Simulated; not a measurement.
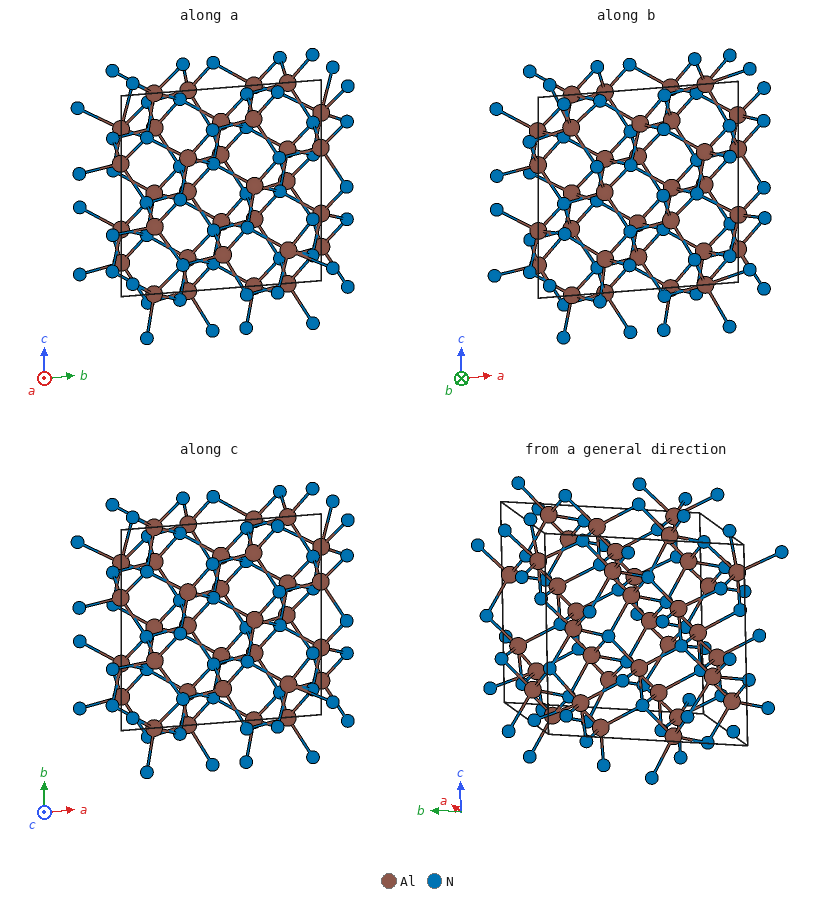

View along the a axis, along the b axis, along the c axis and from a general direction, drawn as a ball-and-stick model. Thin lines show the simulation cell, with boundary atoms drawn in all their periodic places. A few atoms beyond the faces are included.

Cell parameters: a = 8.02 Å, b = 8.02 Å, c = 8.02 Å, α = 85.02°, β = 85.02°, γ = 85.02°.

The bonds drawn are Al–N up to 2.39 Å (cut-off distances).

The composition is Al24N25.

To which lattice type does it belong?

Answer. Rhombohedral (trigonal R) lattice; the crystal system is trigonal.

In how many dimensions do the bonds extend?

Answer. The bonds build a three-dimensional framework.

Its origin is a structure listed in the Materials Project, repeated into a supercell with a point defect put in. The atoms were relaxed in a fixed cell with DFT PBE, scalar-relativistic, plane waves, PAW.

Run time: a run of the PBE relaxation behind this (49 atoms in its input) needed 99 s of wall time on 4 threads of Arm Neoverse V1, with a peak memory of 1.8 GiB. The host was shared with other jobs. The program was a development build.
